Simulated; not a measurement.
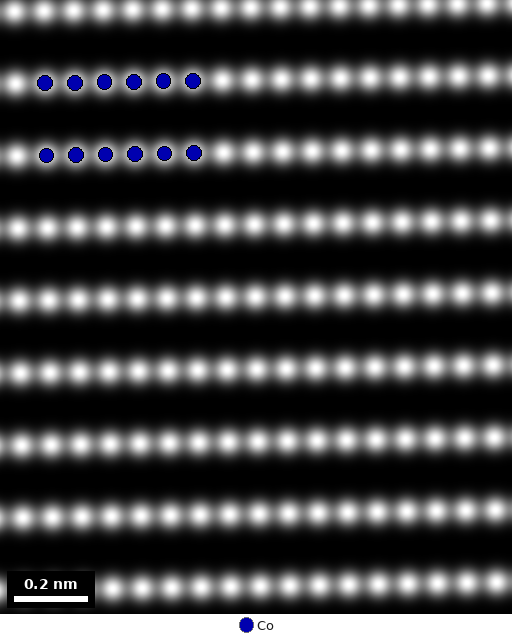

Z-contrast image of Co (Im-3m, No. 229) along [211]. Simulated incoherent Z contrast: every atom adds Z^1.6 spread by a probe of 0.58 Å full width; channelling and multiple scattering are left out. Atomic positions: the end point of a relaxation with the program, DFT r2SCAN, scalar-relativistic, plane waves, PAW.

Coloured dots in one corner mark the columns of the model.

### Interpret the image.

The columns repeat on a rectangular net of 0.81 × 1.98 Å (plane group p2mm). All columns are alike (Co). The shortest distance between visible columns is 0.81 Å in projection. Along the beam the structure repeats every 6.85 Å (by the cell; the image doesn't show it).

Run time: the r2SCAN cell relaxation behind this took 71 s of wall time on one thread (processor not recorded). The program was a development build.
